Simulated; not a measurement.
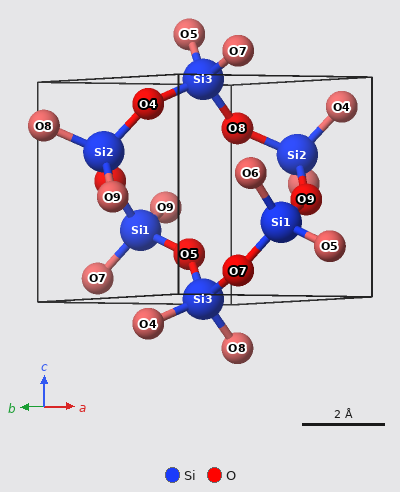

*The structure as given in the input (ball-and-stick view of the cell of the calculation, seen at an oblique angle; neighbours outside the cell are drawn fainter; atoms are numbered from 1 in the order of the input).*

Near neighbours in the crystal (not all of them lie inside the picture): Si has 4 O at 1.61 to 1.62 Å; O has 2 Si at 1.61 to 1.62 Å.

## Single-point calculation, with input and output: SiO2 (part 1 of 2)

System: SiO2 (P3₁21, 9 atoms in the cell).
Method: DFT, HSE06, plane waves, PAW, no spin polarisation (unnamed code).

The structure derives from an entry of the Crystallography Open Database. The geometry comes from this level: r2SCAN. Figures and captions count atoms from 1; the log counts them from 0 in places.

## The program's output
```
Warning: output.stress: scf.convergence.dr2_threshold = 1e-7 eV (the SCF's general default) is looser than the 9e-10 eV advised for a printed stress (1e-10 eV for each atom of the cell: 9). What an SCF threshold leaves in a stress goes as its square root, and in the free energy as the threshold itself, and one threshold admits the most on a small cell: of the crystals measured, under no hybrid functional and no lock of the moments, on runs that ended without the residual-converged pass, on stresses that held no estimate of that error, the worst erred by over 100 MPa in a component at 1e-7 eV an atom and by under 5 at 1e-10. Set scf.convergence.dr2_threshold to 9e-10 eV or tighter. The threshold is an SCF's pass mark: one that does not reach it within its budget of iterations ends unconverged, or closes short of it on a stop that the run arms, and scf.convergence.dr2_threshold's page says what that costs each kind of run
Warning: output.stress: scf.exx.energy_threshold = 1e-6 eV is looser than the 9e-8 eV advised for a stress under a hybrid functional (1e-8 eV for each atom of the cell: 9). Every SCF of the exchange loop can meet its threshold on dr2 while the loop round them stops early: no threshold on dr2 bounds what that leaves in the stress. Set scf.exx.energy_threshold to 9e-8 eV or tighter. The threshold is the loop's pass mark: a loop that does not reach it within its budget of cycles ends unconverged, and scf.exx.energy_threshold's page has the law
scf.n_extra_bands = 6 over 24 filled bands (N_el = 48.0): the run solves 30 bands
Engine: dft, x86_64-unknown-linux-gnu
Pseudopotentials: kind: paw
Pseudopotential: Si, paw, valence charge 4, recommended cutoff 420 eV (normal), Si.paw
Pseudopotential: O, paw, valence charge 6, recommended cutoff 420 eV (normal), O.paw
Functional definition: HSE06
  parameter a = 0.25
  parameter omega = 0.11/bohr
  exchange = pbe_x - a*pbe_x_sr(omega) + a*exact_x_sr(omega)
  correlation = pbe_c
davidson cushion auto → on  (no smearing: the cushion is to keep the highest requested band from converging to the state above it; pin scf.eigensolver.cushion to override)
Crystal: 9 atoms, lattice volume = 113.511 Å³
Basis set: ecut = 420 eV, 2209 PW (Γ), exchange–correlation on 72×72×80 points (8 copies of the dense FFT grid, shifted against one another)
Bands: 30, of which v1, the nominal top of the filled ones, is band 24 counted from 1 (23 counted from 0)
Symmetry: 6 space group operations
Space group: P3121 (ITA 152), of the structure as read, at distance tolerance 4.8e-5 Å
k-points: 24 of 144 (time reversal used)
Non-local potential: Si, projectors of the file, l = 0: 2, l = 1: 2, l = 2: 2
Non-local potential: O, projectors of the file, l = 0: 2, l = 1: 2, l = 2: 1
PAW form: soft (Blöchl's): semilocal exchange-correlation on the pseudo side does not see the compensation charge
PAW frozen core: Si, regenerated for the run's functional, and the local potential with it (the file was generated under x = pbe(κ = 0.804, μ = 0.2195149727645171), c = pbe(β = 0.06672455060314922))
PAW frozen core: O, regenerated for the run's functional, and the local potential with it (the file was generated under x = pbe(κ = 0.804, μ = 0.2195149727645171), c = pbe(β = 0.06672455060314922))
PAW one-centre angular grid: Si, 110 points (default); XC on 64 Gauss nodes
PAW one-centre angular grid: O, 110 points (default); XC on 96 Gauss nodes
Initial density: superposition of atomic densities (neutral atoms: chi_scale 0, normalization atom), corrected by the library's trained network
Initial wavefunctions: pseudopotential atomic-orbital guess
Functional: x = pbe(κ = 0.804, μ = 0.2195149727645171), c = pbe(β = 0.06672455060314922), warm-up for x = pbe(κ = 0.804, μ = 0.2195149727645171) + 0.25 (exact − pbe) at short range (hse, ω = 0.20786987370883472 Å⁻¹), c = pbe(β = 0.06672455060314922); HSE06 as pw.x's `hse` composes it (authors' and Libxc's form: `xc: wpbeh`)
SCF iter   1: F=—  HF=-5322.148997 eV  |F-HF|=—  |Δ(HF+E_count)|=         —  Δρ=1.16e-3  dr2=8.02e-4  ethr=1.77e-3  ⟨swp⟩=2.0  Hψ=5506  notcnv=0
preconditioner: auto → none  [insulator: Δε(μ)=5.945 eV  Ē_g=16.327 eV  n_scr=22 (ndim 8)  ℏωp=24.1 eV  f_vac=0.112]
iter 2 solved again at ethr=1.46e-7 eV; its pass at ethr=1.67e-6 eV (dr2=6.99e-5 eV) is discarded
SCF iter   2: F=-5322.150825 eV  HF=-5322.150332 eV  |F-HF|=4.93e-4  |Δ(HF+E_count)|=   1.34e-3  Δρ=5.22e-4  dr2=6.97e-5  ethr=1.46e-7  ⟨swp⟩=2.3  Hψ=4077  notcnv=0
SCF 1 stopped early in 2 iterations: F = -5322.150825 eV  dr2 = 6.97e-5
  greatest PAW one-centre occupation: 0.862 electrons in one spin orbital (limit 2), on the O atom at site 8 (counted from 0), in its partial waves of l = 0
Initial density: handed on by an earlier stage of this run
Initial wavefunctions: those handed on with the density
Functional: x = pbe(κ = 0.804, μ = 0.2195149727645171) + 0.25 (exact − pbe) at short range (hse, ω = 0.20786987370883472 Å⁻¹), c = pbe(β = 0.06672455060314922); HSE06 as pw.x's `hse` composes it (authors' and Libxc's form: `xc: wpbeh`)
Exchange kernel: α = 0.2500, screened, ω = 0.2079 Å⁻¹, Wigner–Seitz truncation, v(0) = 1046.7180 eV·Å³, q-mesh 6×6×4, nearest image of the exchange supercell L = 21.66 Å, pair-density grid 24×24×27, without the augmentation charges, whose exchange is taken in its separable form by FFT convolution over the k-point mesh (sized by the pseudopotential files, 30×30×40 at the most), smooth part of the exact exchange by density-matrix convolution
Frozen-core exchange: fock
SCF iter   1: F=—  HF=-5323.250407 eV  |F-HF|=—  |Δ(HF+E_count)|=         —  Δρ=6.76e-3  dr2=3.82e-2  ethr=1.45e-6  ⟨swp⟩=8.2  Hψ=4043  notcnv=0
preconditioner: auto → none  [insulator: Δε(μ)=7.784 eV  Ē_g=18.820 eV  n_scr=22 (ndim 8)  ℏωp=24.1 eV  f_vac=0.111]
SCF iter   2: F=—  HF=-5323.237810 eV  |F-HF|=—  |Δ(HF+E_count)|=   1.26e-2  Δρ=3.71e-3  dr2=6.27e-3  ethr=1.45e-6  ⟨swp⟩=4.9  Hψ=2958  notcnv=0
SCF iter   3: F=—  HF=-5323.251904 eV  |F-HF|=—  |Δ(HF+E_count)|=   1.41e-2  Δρ=1.56e-3  dr2=2.71e-3  ethr=1.45e-6  ⟨swp⟩=4.8  Hψ=2584  notcnv=0
SCF iter   4: F=—  HF=-5323.251026 eV  |F-HF|=—  |Δ(HF+E_count)|=   8.77e-4  Δρ=1.32e-4  dr2=2.89e-5  ethr=1.45e-6  ⟨swp⟩=4.0  Hψ=2327  notcnv=0
SCF iter   5: F=—  HF=-5323.251232 eV  |F-HF|=—  |Δ(HF+E_count)|=   2.06e-4  Δρ=1.94e-4  dr2=3.75e-5  ethr=2.01e-8  ⟨swp⟩=5.5  Hψ=2868  notcnv=0
SCF iter   6: F=-5323.251221 eV  HF=-5323.251221 eV  |F-HF|=1.24e-7  |Δ(HF+E_count)|=   1.15e-5  Δρ=2.19e-5  dr2=8.77e-7  ethr=2.01e-8  ⟨swp⟩=4.0  Hψ=2459  notcnv=0
SCF 2 stopped early in 6 iterations: F = -5323.251221 eV  dr2 = 8.77e-7
  Residual-converged pass: ⟨swp⟩=4.0  Hψ=2206  notcnv=0  max |occ|·‖R‖ = 6.6e-6 eV (tolerance 6.7e-6 eV)  dr2=8.99e-7  dr2_onsite=1.97e-8  max |Δocc| = 0.0e0
  greatest PAW one-centre occupation: 0.866 electrons in one spin orbital (limit 2), on the O atom at site 8 (counted from 0), in its partial waves of l = 0
hybrid outer 1: dexx = +1.712e-2 eV, tail = 2.54e-5 eV
Exchange kernel: α = 0.2500, screened, ω = 0.2079 Å⁻¹, Wigner–Seitz truncation, v(0) = 1046.7180 eV·Å³, q-mesh 6×6×4, nearest image of the exchange supercell L = 21.66 Å, pair-density grid 24×24×27, without the augmentation charges, whose exchange is taken in its separable form by FFT convolution over the k-point mesh (sized by the pseudopotential files, 30×30×40 at the most), smooth part of the exact exchange by density-matrix convolution
Frozen-core exchange: fock
SCF iter   1: F=—  HF=-5323.251312 eV  |F-HF|=—  |Δ(HF+E_count)|=         —  Δρ=3.51e-5  dr2=3.53e-7  ethr=2.65e-7  ⟨swp⟩=3.9  Hψ=1765  notcnv=0
preconditioner: auto → none  [insulator: Δε(μ)=7.785 eV  Ē_g=18.804 eV  n_scr=22 (ndim 8)  ℏωp=24.1 eV  f_vac=0.121]
SCF iter   2: F=—  HF=-5323.251313 eV  |F-HF|=—  |Δ(HF+E_count)|=   8.88e-7  Δρ=2.20e-5  dr2=3.44e-7  ethr=6.83e-10  ⟨swp⟩=6.0  Hψ=3046  notcnv=0  defer=5
SCF iter   3: F=—  HF=-5323.251313 eV  |F-HF|=—  |Δ(HF+E_count)|=   9.80e-8  Δρ=4.35e-6  dr2=1.02e-8  ethr=6.83e-10  ⟨swp⟩=3.0  Hψ=1990  notcnv=0
SCF iter   4: F=-5323.251313 eV  HF=-5323.251313 eV  |F-HF|=6.83e-9  |Δ(HF+E_count)|=   6.03e-8  Δρ=3.31e-6  dr2=7.93e-9  ethr=1.19e-11  ⟨swp⟩=6.8  Hψ=3048  notcnv=0  defer=27
SCF 3 converged in 4 iterations: F = -5323.251313 eV  dr2 = 7.93e-9
  Residual-converged pass: ⟨swp⟩=2.7  Hψ=1464  notcnv=0  max |occ|·‖R‖ = 9.3e-7 eV (tolerance 9.4e-7 eV)  dr2=7.96e-9  dr2_onsite=5.62e-10  max |Δocc| = 0.0e0
```

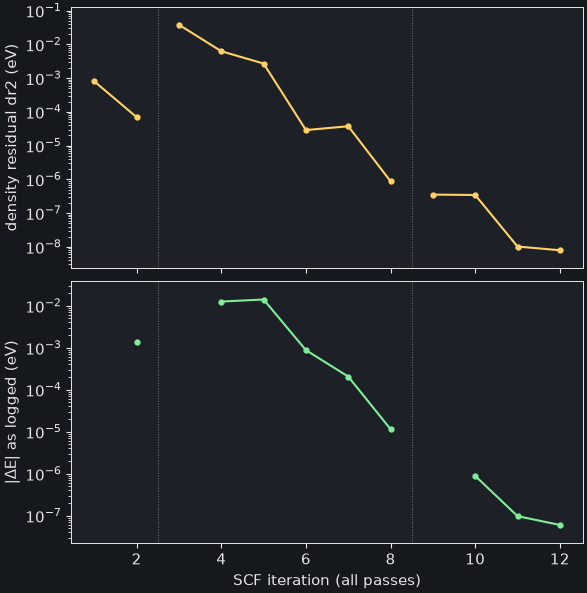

*Convergence of the self-consistent field: density residual dr2 and size of the energy change against the SCF iteration. The run starts with a semilocal functional; after that each stretch between dotted lines is one SCF of the hybrid functional between two exact rebuilds of the exchange operator by the outer loop. Early passes are stopped at a loose threshold.*

The passes take 2, 6 and 4 iterations.

```
hybrid outer 2: dexx = +2.993e-7 eV, tail = 2.22e-8 eV, Δε = 9.14e-4 eV (about 3.18e-5 eV left of the loop's levels), ΔF = 3.68e-3 eV/Å (tail 3.09e-4)
NSCF: frozen V_eff on 7 k-points
hybrid SCF converged: 2 outer / 10 inner (+2 warm-up), last move |dexx| = 2.99e-7 eV, tail = 2.22e-8 eV
Stability not checked: this state was not tested for a lower state beside it, because the functional holds exact exchange (a hybrid, or Hartree-Fock), whose exchange loop this test does not read (fock_operator; see scf.lower_state_search)
Free energy (F): -5323.251313 eV
Frozen-core exchange: fock
Harris-Foulkes:  -5323.251313 eV  (|F-HF|=6.83e-9)
Internal energy: -5323.251313 eV  (E = F + TS)
E sigma→0 (E₀):  -5323.251313 eV
Fermi energy:    1.172889 eV
--- Per-component energies (eV) ---
  E_band       = -293.165982
  E_kinetic    = 1215.267733
  E_local      = -2950.445953  (includes V_loc(G=0)·N_el)
  E_nonlocal   = 352.399927
  E_hartree    = 1061.864068
  E_xc         = -493.291528
  E_vxc        = -568.227683  (∫ρ·V_xc dr)
  E_exx        = -138.335273  (= α·E_x^exact, valence–valence)
  E_paw        = -2477.302497  (= ΣΔE_a)
  E_vpaw       = -189.227856  (= ΣTr[D̂ρ^β])
  E_aug_tail   = 0.015500  (compensation charges beyond the density's cutoff)
  E_ewald      = -1893.085980
  E_core_change = -0.337308  (= ΣΔE_core)
  E_smearing   = -0.000000  (= −TS)
  E_closure    = 0.000000  (closes the sum)
  Σ components = -5323.251313   (vs F -5323.251313, Δ=0.00e0)
--- Forces (eV/Å), atoms counted from 1 ---
  atom   1  Si    -0.01077700     0.00000000    -0.00000000
  atom   2  Si     0.00538850    -0.00933315     0.00000000
  atom   3  Si     0.00538850     0.00933315    -0.00000000
  atom   4  O      0.03639645     0.05017129    -0.04161621
  atom   5  O     -0.06164783     0.00643461    -0.04161621
  atom   6  O      0.02525138    -0.05660589    -0.04161621
  atom   7  O      0.02525138     0.05660589     0.04161621
  atom   8  O      0.03639645    -0.05017129     0.04161621
  atom   9  O     -0.06164783    -0.00643461     0.04161621
  max |Σ_I F_I| component: 6.94e-17 eV/Å
--- Stress (GPa, compression-positive) ---
        0.160032       0.000000       0.000000
        0.000000       0.160032      -0.000000
        0.000000      -0.000000       0.115392
  P = ⅓ Tr σ = 0.1452 GPa (1.452 kbar)
--- Band table (eV; the first three rows and the last of 24) ---
  k-point 0: bands = ["-19.7721", "-18.1769", "-18.1769", "-17.5047", "-17.4850", "-17.4850", "-7.4070", "-7.4070", "-4.4558", "-4.3758", "-4.2302", "-4.2302", "-1.9250", "-1.9250", "-1.6940", "-1.4060", "-0.3383", "-0.3383", "-0.3126", "0.1078", "0.1078", "0.4181", "0.8552", "0.8552", "8.9576", "12.4061", "12.4061", "12.9289", "12.9289", "14.2262"]
  k-point 1: bands = ["-19.6442", "-18.7550", "-17.7099", "-17.5046", "-17.4978", "-17.4695", "-8.2441", "-6.3130", "-4.6931", "-4.5348", "-4.4583", "-3.8164", "-1.9921", "-1.6925", "-1.6050", "-1.1901", "-0.6357", "-0.4758", "-0.3851", "-0.3667", "0.0527", "0.5816", "0.9372", "1.0679", "9.5740", "12.2579", "12.3238", "12.3644", "13.4074", "14.0318"]
  k-point 2: bands = ["-19.2826", "-19.2826", "-17.5266", "-17.5034", "-17.5034", "-17.4623", "-8.5589", "-5.3112", "-5.3112", "-4.6117", "-4.6117", "-3.5865", "-1.6777", "-1.6777", "-1.6329", "-0.9374", "-0.9374", "-0.7083", "-0.7083", "-0.3996", "-0.0787", "0.9258", "0.9258", "1.0743", "10.9857", "10.9857", "12.0921", "12.9076", "12.9076", "13.8352"]
  k-point 23: bands = ["-19.1565", "-18.4952", "-18.4952", "-17.6015", "-17.5418", "-17.5418", "-6.8272", "-6.8272", "-5.6196", "-4.1103", "-4.1103", "-3.9601", "-2.2514", "-1.7656", "-1.7656", "-0.8919", "-0.8919", "-0.8675", "0.1364", "0.1998", "0.1998", "0.3818", "0.5648", "0.5648", "12.2580", "12.8737", "12.8737", "13.2409", "13.2409", "13.3658"]
```

Timing: the HSE06 single point behind this (9 atoms in its input) took 2.6 min on 8 threads of Intel Xeon at 2.5 GHz (Skylake/Cascade Lake), with a peak memory of 2.9 GiB. Command: `dft run input.yaml --threads 8 --pin off --max-ram 20275MiB --backend cpu --events-out ev --progress --plain --runs-dir out`. The host was shared, so the time is rough. The unnamed code was a development build.
